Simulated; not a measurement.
**Hf16NO32 (cell charge −1, with a compensating background) (cell with a defect): density, localisation and related maps**

Hf16NO32 (cell charge −1, with a compensating background) (cell with a defect), 49 atoms, a = 8.93 Å, b = 8.93 Å, c = 8.93 Å, α = 107.28°, β = 110.33°, γ = 110.82°.

These are results of DFT PBE, scalar-relativistic, plane waves, PAW, not measurements.

Core electrons are frozen (PAW), and the valence fields are smoothed inside the atomic spheres.

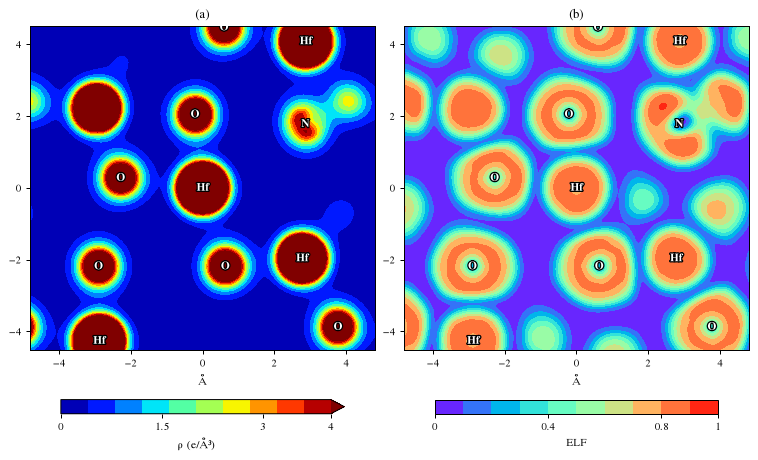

Figure 1. (a) valence charge density (pseudo); (b) ELF on the (001) plane of the calculation cell.

**What does the map show?**

- The plane passes through Hf, O and N nuclei.
- Atoms just off the plane (Hf, 0.3 Å away and O, 0.5 Å away) can leave unmarked features too.
- Hf–O (2.06 Å): the density is about 0.83 e/Å³ at the midpoint; the ELF peaks at about 0.85 in the valence shell of O, 0.6 Å from its nucleus, and drops to about 0.20 between the two atoms; no shared electron pair shows on this line.
- Hf–O (2.16 Å): ρ is about 0.63 e/Å³ halfway; the ELF peaks at about 0.85 in the valence shell of O, 0.6 Å from its nucleus, and drops to about 0.15 between the two atoms (no localised pair shows between them).
- Between the atoms the lowest density in this plane is 0.03 e/Å³.
- The features right at Hf lie inside the PAW spheres, where the map follows smoothed inner orbitals and isn't to be read closely.

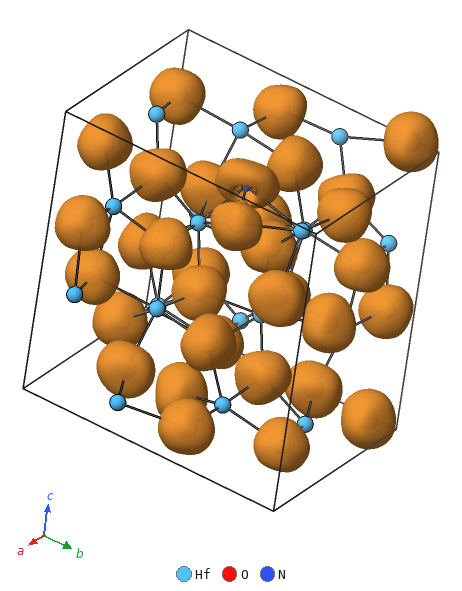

Figure 2. Isosurface of the ELF at 0.65 (orange), seen slightly off an axis. Core shells and regions of very low density are left out. Sticks mark near contacts.

**Describe the localisation domains.**

At this value the surface marks out one region on O in which the atom's valence shell and bonds are merged, one region wrapped around N (its valence shell) and 31 regions wrapped around O (the valence shell of each), counted in one cell of 49 atoms. Any copies at cell faces, edges or corners count once.


N–O (1.48 Å): the ELF peaks at about 0.75 between the atoms. Hf–O (1.99 Å): the ELF peaks at about 0.85 in the valence shell of O, 0.6 Å from its nucleus, and drops to about 0.20 between the two atoms; no localised pair shows between them.

**Does the calculation make it a metal, or give it a gap?**

It is gapped, with a Kohn–Sham gap of 3.2 eV at the computed k-points (the band edges may lie off the mesh, which would make the gap smaller).

The PBE relaxation behind this (49 atoms in its input) took 2.9 min of wall time on 4 threads of AMD EPYC 9B45 (Zen 5), with a peak memory of 3.9 GiB. Launch command: `dft run input.yaml --threads 4 --pin off --max-ram 10240MiB --backend cpu --events-out ev --progress --plain --runs-dir out`. The host was shared with other jobs. The program was a development build.
